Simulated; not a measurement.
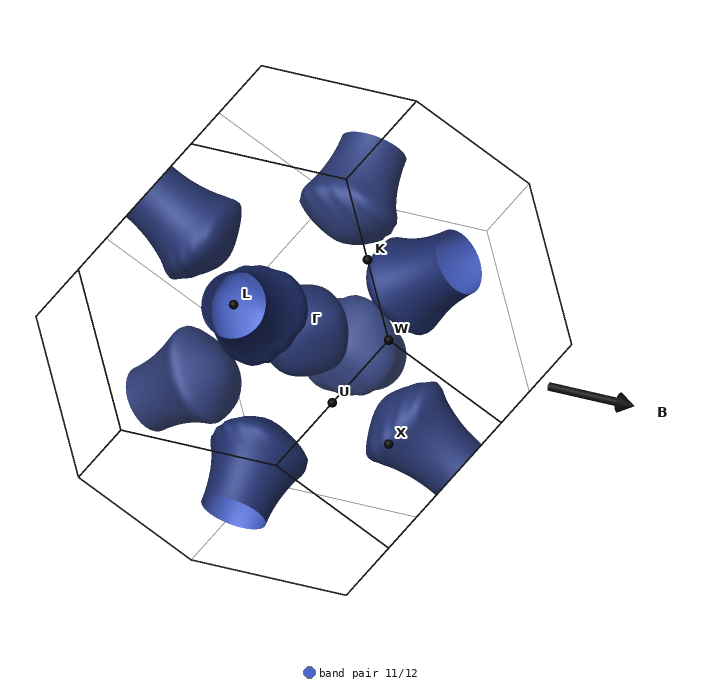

A band of Th (space group Fm-3m, No. 225) with a closed pocket at the Fermi level (other bands may have more); the arrow B points along ⟨110⟩. One band is drawn. The brighter face of a sheet looks towards empty states. Conventional cell: a = 5.08 Å, b = 5.08 Å, c = 5.08 Å, α = 90.00°, β = 90.00°, γ = 90.00°.

Computed with DFT PBE, spin-orbit coupling, plane waves, PAW; levels and slopes on a dense k mesh at the converged density. Non-magnetic. With an inversion centre and no moment every band is doubly degenerate; a pair is shown and named once. k mesh for the levels: 28×28×28. Unrelaxed database geometry.

Estimate the largest cross-section normal to ⟨110⟩, and the quantum-oscillation frequency for a field along ⟨110⟩, of the pocket of band pair 11/12 at Γ.

The hole pocket of band pair 11/12 at Γ: about 0.17 Å⁻², so F = ħA/2πe ≈ 1.8 kT; it holds 0.014 holes per cell.

Necks and pockets thinner than about two mesh steps aren't resolved, so separate pockets may in truth be joined.

Cost: the run behind this took 40 s (wall time) on one thread of AMD EPYC 9R45 (Zen 5), with a peak memory of 0.73 GiB. Launch command: `dft run input.yaml --threads 1 --pin off --max-ram 3072MiB --backend cpu --events-out ev --progress --plain --runs-dir out`. The host was shared, and the program was a development build.
